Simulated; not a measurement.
# Calculations on Al$_{15}$FeAs$_{16}$

## 1. Relaxation

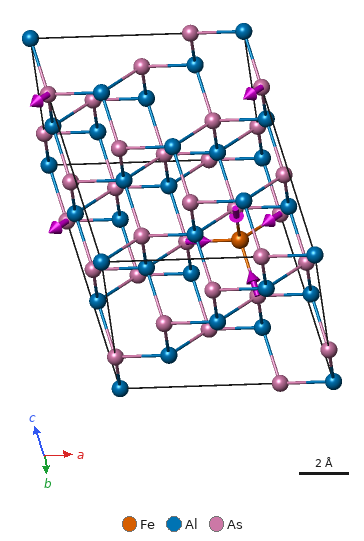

This is a relaxation of a defect cell of composition Al$_{15}$FeAs$_{16}$. The starting structure is drawn; purple arrows show the displacements, 30 times their true length.

A ball-and-stick model of the cell of the calculation, seen from a free direction.

Case: Fe on a Al site (a), charge +0, atoms relaxed at the host's cell.

All numbers below come from an electronic-structure code, DFT PBE, scalar-relativistic, plane waves, PAW.

Input
```yaml
crystal:
  lattice:
    - [-5.7279123196, 5.7279123196, -5.7279123196]
    - [-5.7279123196, -5.7279123196, 5.7279123196]
    - [5.7279123196, 5.7279123196, 5.7279123196]
  atoms:
    - { symbol: Fe, position: [0.75, 0.75, 0.5], spin: 4.0 }
    - { symbol: Al, position: [0.5, 0.0, 0.5] }
    - { symbol: Al, position: [0.5, 0.75, 0.75] }
    - { symbol: Al, position: [0.25, 0.25, 0.5] }
    - { symbol: Al, position: [0.25, 0.0, 0.75] }
    - { symbol: Al, position: [0.25, 0.75, 0.0] }
    - { symbol: Al, position: [0.0, 0.5, 0.5] }
    - { symbol: Al, position: [0.0, 0.25, 0.75] }
    - { symbol: Al, position: [0.0, 0.0, 0.0] }
    - { symbol: Al, position: [0.0, 0.75, 0.25] }
    - { symbol: Al, position: [0.75, 0.5, 0.75] }
    - { symbol: Al, position: [0.75, 0.25, 0.0] }
    - { symbol: Al, position: [0.75, 0.0, 0.25] }
    - { symbol: Al, position: [0.5, 0.5, 0.0] }
    - { symbol: Al, position: [0.5, 0.25, 0.25] }
    - { symbol: Al, position: [0.25, 0.5, 0.25] }
    - { symbol: As, position: [0.0, 0.0, 0.75] }
    - { symbol: As, position: [0.75, 0.25, 0.75] }
    - { symbol: As, position: [0.75, 0.0, 0.0] }
    - { symbol: As, position: [0.5, 0.5, 0.75] }
    - { symbol: As, position: [0.5, 0.25, 0.0] }
    - { symbol: As, position: [0.5, 0.0, 0.25] }
    - { symbol: As, position: [0.25, 0.75, 0.75] }
    - { symbol: As, position: [0.25, 0.5, 0.0] }
    - { symbol: As, position: [0.25, 0.25, 0.25] }
    - { symbol: As, position: [0.25, 0.0, 0.5] }
    - { symbol: As, position: [0.0, 0.75, 0.0] }
    - { symbol: As, position: [0.0, 0.5, 0.25] }
    - { symbol: As, position: [0.0, 0.25, 0.5] }
    - { symbol: As, position: [0.75, 0.75, 0.25] }
    - { symbol: As, position: [0.75, 0.5, 0.5] }
    - { symbol: As, position: [0.5, 0.75, 0.5] }
  host:
    lattice:
      - [0.0, 2.8639561598, 2.8639561598]
      - [2.8639561598, 0.0, 2.8639561598]
      - [2.8639561598, 2.8639561598, 0.0]
    atoms:
      - { symbol: Al, position: [0.0, 0.0, 0.0] }
      - { symbol: As, position: [0.75, 0.75, 0.75] }
basis:
  ecutwfc: 420
  xc_grid: 2
kpoints:
  mp_grid: { grid: [2, 2, 2], shift: [0.5, 0.5, 0.5] }
hamiltonian:
  xc: pbe
scf:
  occupations: { method: gaussian, width: 0.01 }
output:
  forces: true
  stress: false
  eigenvalues: true
  populations: true
  charged_corrections:
    defect_position: [0.75, 0.75, 0.5]
    epsilon: [[11.5641, 0.0, 0.0], [0.0, 11.5641, 0.0], [0.0, 0.0, 11.5641]]
  write_density: true
  write_potential: true
  elf: true
  volumetric_format: npy
magnetization:
  spin_polarized: true
relax:
  adjacent_minimum: "off"
  f_tol: 0.025
  max_steps: 45
```

Command:
```bash
dft run input.yaml --threads 4 --pin off --max-ram 10240MiB --backend cpu --events-out ev --progress --plain --runs-dir out
```

Q: Atoms of which element are displaced furthest, and by how much?

A: Arsenic: up to 0.038 Å, against 0.007 Å for aluminium.

Q: Describe the change and its energy.

A: The largest moves, 0.038 Å, are those of As17, As30, As31 and As32. As30 goes along +c. Largest moves by element: As 0.038 Å, Al 0.007 Å. Fe stays in place. The cell stays as it was. Some distances before and after: Fe1–As17 2.480 → 2.442 Å, Al10–As30 2.480 → 2.486 Å. The energy falls by 22.8 meV per cell of the calculation in 2 geometry steps. Largest force component: 0.17 eV/Å at the start, 0.002 eV/Å at the end. Cost: 2.2 min on 4 threads of Arm Neoverse V1 (shared host), peak memory 2.8 GiB.

## 2. Relaxation

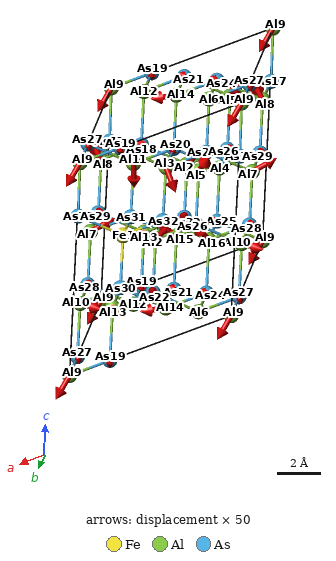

A relaxation of a defect cell of composition Al₁₅FeAs₁₆ (cell charge −1). The starting structure is drawn; red arrows show the displacements, 50 times their true length.

The picture is a ball-and-stick view of the cell of the calculation, seen from a free direction.

Case: Fe on a Al site (a), charge -1, atoms relaxed at the host's cell.

Method: DFT PBE, scalar-relativistic, plane waves, PAW. Settings: plane-wave cutoff 420 eV; k-point mesh 2 × 2 × 2; occupations gaussian; smearing width 0.01 eV; mesh shifted by (0.5, 0.5, 0.5); collinear spin; atoms relaxed in a fixed cell; force threshold 0.025 eV/Å; at most 45 steps.

**What happened in the run?**

The largest moves, 0.026 Å, are those of 12 atoms (Al2, Al3, Al5, Al7 and others). Al9 goes along [1 1 −1]. By element the largest moves are Al 0.026 Å, As 0.007 Å. Fe stays in place. The cell stays as it was. Some distances before and after: Al10–As30 2.486 → 2.465 Å, Al10–As26 2.481 → 2.492 Å, Fe1–As17 2.442 → 2.437 Å. Over 1 accepted move (2 points after the start) the energy falls by 32.0 meV per cell of the calculation. The largest force component goes from 0.18 to 0.012 eV/Å. 1 step only repeated the SCF at the same geometry.

Limits of the set-up: the cell is charged, on a uniform background, and energies carry no finite-size correction.

## 3. Defect

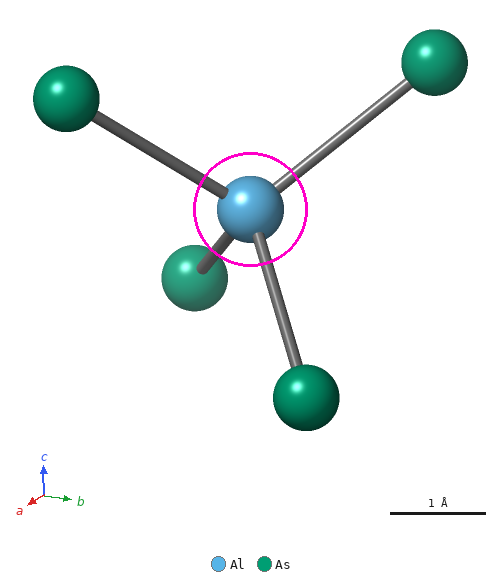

Perfect AlAs. Style: ball-and-stick. Shown: the atoms within 3.8 Å of one point, from a free direction.

Level of theory: DFT PBE, scalar-relativistic, plane waves, PAW. Settings: plane-wave cutoff 420 eV; k-point mesh 2 × 2 × 2; occupations gaussian; smearing width 0.01 eV; mesh shifted by (0.5, 0.5, 0.5); collinear spin. The cell is small and the k-mesh coarse, so the numbers are rough. A uniform background neutralises the charged cell. The axes drawn are those of the host's conventional cell.

An aluminium atom is replaced by iron at the ringed place, in charge state −1. The supercell has 32 sites, and the atoms are relaxed at the host's cell.

Predict the relaxed surroundings of the defect.

In the host the Al atom has 4 As at 2.48 Å; the Fe atom ends with 4 As at 2.44 Å. Of the host's atoms, an arsenic atom moves furthest from its site, by 0.04 Å.

The relaxed defect, seen from the same direction:

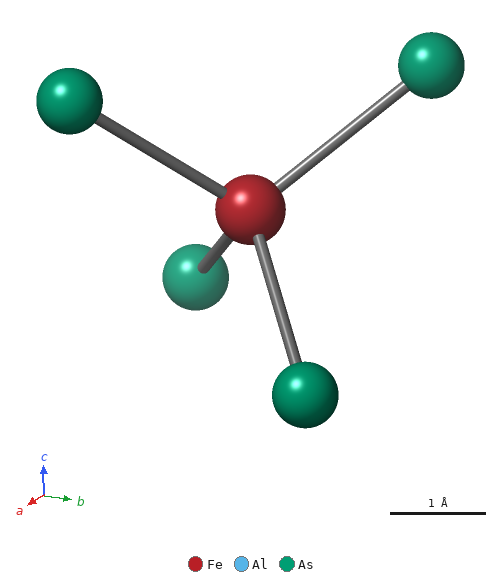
